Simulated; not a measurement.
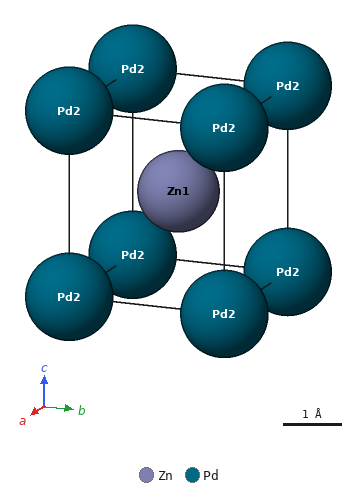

Figure 1. The structure as given in the input (spheres-only view of the cell of the calculation, seen slightly off an axis; atoms are numbered from 1 in the order of the input).

# What a change does: band-structure calculation on ZnPd

System: ZnPd (P4/mmm, 2 atoms in the cell).
Method of run A: DFT, LDA, PAW with the program's default frozen-core files, scalar-relativistic, no spin polarisation.

The structure derives from an entry of the Crystallography Open Database. Text and figures count atoms from 1; the logs count them from 0 in places.

## Input, run A
```yaml
crystal:
  lattice:
    - [2.8991378029, 0.0, 0.0]
    - [0.0, 2.8991378029, 0.0]
    - [0.0, 0.0, 3.346]
  atoms:
    - { symbol: Zn, position: [0.5, 0.5, 0.5] }
    - { symbol: Pd, position: [0.0, 0.0, 0.0] }
kpoints:
  mp_grid: { grid: [14, 14, 12] }
  band_path:
    path:
      - [0.0, 0.0, 0.0]
      - [0.0, 0.5, 0.0]
      - [0.5, 0.5, 0.0]
      - [0.0, 0.0, 0.0]
      - [0.0, 0.0, 0.5]
      - [0.0, 0.5, 0.5]
      - [0.5, 0.5, 0.5]
      - [0.0, 0.0, 0.5]
      - [0.0, 0.5, 0.0]
    npoints: 5
scf:
  occupations: { method: fermi_dirac, width: 0.08 }
hamiltonian:
  xc: lda
  pseudopotentials: { kind: paw }
output:
  forces: true
  stress: true
  eigenvalues: true
  efg: { contact_densities: true }
```

Hardware: 1 thread of an x86-64 CPU, shared host.

## Output, shortened to warnings, some set-up lines, iterations and results (run A)
```
Basis set: ecut = 420 eV, 543 PW (Γ)
Symmetry: 16 space group operations
k-points: 252 of 2352
Initial density: superposition of atomic densities (neutral atoms: chi_scale 0, normalization atom), corrected by the library's trained network
[...]
SCF iter   1: F=—  HF=-10091.998856 eV  |F-HF|=—  |Δ(HF+E_count)|=         —  Δρ=1.50e-2  dr2=6.89e-2  ethr=1.77e-3  ⟨swp⟩=5.3  Hψ=22598  notcnv=0
SCF iter   2: F=—  HF=-10091.989294 eV  |F-HF|=—  |Δ(HF+E_count)|=   9.56e-3  Δρ=8.25e-3  dr2=2.56e-2  ethr=2.30e-4  ⟨swp⟩=1.5  Hψ=6958  notcnv=0
SCF iter   3: F=—  HF=-10091.985063 eV  |F-HF|=—  |Δ(HF+E_count)|=   4.23e-3  Δρ=4.01e-3  dr2=2.56e-3  ethr=8.54e-5  ⟨swp⟩=2.4  Hψ=7884  notcnv=0
SCF iter   4: F=—  HF=-10091.983610 eV  |F-HF|=—  |Δ(HF+E_count)|=   1.45e-3  Δρ=5.01e-4  dr2=6.41e-5  ethr=8.54e-6  ⟨swp⟩=2.0  Hψ=9180  notcnv=0  defer=11
SCF iter   5: F=—  HF=-10091.983593 eV  |F-HF|=—  |Δ(HF+E_count)|=   1.69e-5  Δρ=9.95e-5  dr2=8.83e-7  ethr=2.14e-7  ⟨swp⟩=2.1  Hψ=7172  notcnv=0  defer=11
SCF iter   6: F=-10091.983594 eV  HF=-10091.983594 eV  |F-HF|=1.04e-10  |Δ(HF+E_count)|=   3.91e-7  Δρ=1.57e-5  dr2=2.25e-8  ethr=3.33e-10  ⟨swp⟩=5.2  Hψ=21270  notcnv=0
SCF 1 converged in 6 iterations: F = -10091.983594 eV  dr2 = 2.25e-8
NSCF: frozen V_eff on 41 k-points
SCF converged after 6 iterations
Free energy (F): -10091.983594 eV
Harris-Foulkes:  -10091.983594 eV  (|F-HF|=1.04e-10)
Internal energy: -10091.973081 eV  (E = F + TS)
E sigma→0 (E₀):  -10091.978337 eV
Entropy (-TS):   -0.010513 eV (-5.256 meV/atom)
Fermi energy:    16.329422 eV
--- Per-component energies (eV) ---
  E_band       = -94.510527
  E_kinetic    = 646.561705
  E_local      = -3284.545067  (includes V_loc(G=0)·N_el)
  E_nonlocal   = 837.613399
  E_hartree    = 1349.933191
  E_xc         = -304.345155
  E_vxc        = -266.318808  (∫ρ·V_xc dr)
  E_paw        = -5377.689163  (= ΣΔE_a)
  E_vpaw       = -727.680358  (= ΣTr[D̂ρ^β])
  E_aug_tail   = -0.000198  (compensation charges beyond the density's cutoff)
  E_ewald      = -3961.739668
  E_core_change = 2.237875  (= ΣΔE_core)
  E_smearing   = -0.010513  (= −TS)
  E_closure    = 0.000000  (closes the sum)
  Σ components = -10091.983594   (vs F -10091.983594, Δ=0.00e0)
--- Forces (eV/Å), atoms counted from 1 ---
  atom   1  Zn     0.00000000    -0.00000000     0.00000000
  atom   2  Pd    -0.00000000    -0.00000000     0.00000000
  max |Σ_I F_I| component: 6.51e-30 eV/Å
--- Stress (GPa, compression-positive) ---
       -9.822096       0.000000       0.000000
        0.000000      -9.822096       0.000000
        0.000000       0.000000      -8.564799
  P = ⅓ Tr σ = -9.4030 GPa (-94.030 kbar)
--- PAW observables at the nuclei: V_zz in 10²¹ V/m², potentials from the cell's mean, atoms counted from 1 ---
  atom   1  Zn V_zz =    -1.882272   η = 0.0000   by run symmetry: allowed
            electrostatic potential = -3952.066245 V   contact ρ = 165749.504626 e/Å³
  atom   2  Pd V_zz =    +3.473417   η = 0.0000   by run symmetry: allowed
            electrostatic potential = -7252.600994 V   contact ρ = 862091.708996 e/Å³
```

The input of run B differs as follows (lines with − go, lines with + come):
```diff
-  xc: lda
+  xc: pbesol
```

Predict how the results change.

The total energies belong to different methods, so their difference says nothing on which is more stable or more accurate. The pressure goes from −9.40 to −4.10 GPa. The functional changes from LDA to PBEsol. Along LDA, PBEsol, PBE and RPBE the binding weakens and the preferred volume grows, so the same cell is under more pressure with the later ones. The number of SCF iterations is the same.

## Output, shortened to warnings, some set-up lines, iterations and results (run B)
```
Basis set: ecut = 420 eV, 543 PW (Γ), exchange–correlation on 40×40×48 points (8 copies of the dense FFT grid, shifted against one another)
Symmetry: 16 space group operations
k-points: 252 of 2352
Initial density: superposition of atomic densities (neutral atoms: chi_scale 0, normalization atom), corrected by the library's trained network
[...]
SCF iter   1: F=—  HF=-10188.723259 eV  |F-HF|=—  |Δ(HF+E_count)|=         —  Δρ=1.28e-2  dr2=4.93e-2  ethr=1.77e-3  ⟨swp⟩=5.3  Hψ=22884  notcnv=0
SCF iter   2: F=—  HF=-10188.715870 eV  |F-HF|=—  |Δ(HF+E_count)|=   7.39e-3  Δρ=6.82e-3  dr2=1.72e-2  ethr=1.64e-4  ⟨swp⟩=1.5  Hψ=6960  notcnv=0
SCF iter   3: F=—  HF=-10188.712994 eV  |F-HF|=—  |Δ(HF+E_count)|=   2.88e-3  Δρ=3.13e-3  dr2=1.59e-3  ethr=5.73e-5  ⟨swp⟩=2.6  Hψ=7953  notcnv=0
SCF iter   4: F=—  HF=-10188.712105 eV  |F-HF|=—  |Δ(HF+E_count)|=   8.89e-4  Δρ=4.55e-4  dr2=4.83e-5  ethr=5.29e-6  ⟨swp⟩=2.0  Hψ=7228  notcnv=0  defer=11
SCF iter   5: F=—  HF=-10188.712099 eV  |F-HF|=—  |Δ(HF+E_count)|=   5.99e-6  Δρ=9.63e-5  dr2=1.02e-6  ethr=1.61e-7  ⟨swp⟩=2.2  Hψ=9043  notcnv=0  defer=11
SCF iter   6: F=-10188.712099 eV  HF=-10188.712099 eV  |F-HF|=1.11e-9  |Δ(HF+E_count)|=   4.09e-7  Δρ=1.50e-5  dr2=2.69e-8  ethr=3.33e-10  ⟨swp⟩=5.3  Hψ=21287  notcnv=0
SCF 1 converged in 6 iterations: F = -10188.712099 eV  dr2 = 2.69e-8
NSCF: frozen V_eff on 41 k-points
SCF converged after 6 iterations
Free energy (F): -10188.712099 eV
Harris-Foulkes:  -10188.712099 eV  (|F-HF|=1.11e-9)
Internal energy: -10188.701656 eV  (E = F + TS)
E sigma→0 (E₀):  -10188.706877 eV
Entropy (-TS):   -0.010443 eV (-5.222 meV/atom)
Fermi energy:    16.541832 eV
--- Per-component energies (eV) ---
  E_band       = -87.647493
  E_kinetic    = 646.306682
  E_local      = -3277.933913  (includes V_loc(G=0)·N_el)
  E_nonlocal   = 832.313548
  E_hartree    = 1350.067858
  E_xc         = -304.636769
  E_vxc        = -265.353076  (∫ρ·V_xc dr)
  E_paw        = -5474.179084  (= ΣΔE_a)
  E_vpaw       = -723.108584  (= ΣTr[D̂ρ^β])
  E_aug_tail   = -0.000188  (compensation charges beyond the density's cutoff)
  E_ewald      = -3961.739668
  E_core_change = 1.099879  (= ΣΔE_core)
  E_smearing   = -0.010443  (= −TS)
  E_closure    = 0.000000  (closes the sum)
  Σ components = -10188.712099   (vs F -10188.712099, Δ=0.00e0)
--- Forces (eV/Å), atoms counted from 1 ---
  atom   1  Zn     0.00000000     0.00000000     0.00000000
  atom   2  Pd    -0.00000000     0.00000000     0.00000000
  max |Σ_I F_I| component: 2.33e-29 eV/Å
--- Stress (GPa, compression-positive) ---
       -4.456397       0.000000       0.000000
        0.000000      -4.456397       0.000000
        0.000000       0.000000      -3.382310
  P = ⅓ Tr σ = -4.0984 GPa (-40.984 kbar)
--- PAW observables at the nuclei: V_zz in 10²¹ V/m², potentials from the cell's mean, atoms counted from 1 ---
  atom   1  Zn V_zz =    -1.828417   η = 0.0000   by run symmetry: allowed
            electrostatic potential = -3952.025905 V   contact ρ = 166275.307659 e/Å³
  atom   2  Pd V_zz =    +3.571249   η = 0.0000   by run symmetry: allowed
            electrostatic potential = -7252.525239 V   contact ρ = 864340.261111 e/Å³
```

## The two runs side by side

```csv
quantity,run A,run B
outcome,converged,converged
free energy per atom (eV),−5045.9918,−5094.3560
"energy per atom, smearing taken to zero (eV)",−5045.9892,−5094.3534
pressure (GPa),−9.40,−4.10
largest force (eV/Å),0.000,0.000
SCF iterations,6,6
irreducible k-points,252,252
plane waves at Γ,543,543
wall time (shared host),5.1 s,5.1 s
```

For both runs: Warnings: the field gradients leave out spin–orbit coupling. For run A: The cell is under a tension of 9.4 GPa at this level, so it is not at its equilibrium volume.
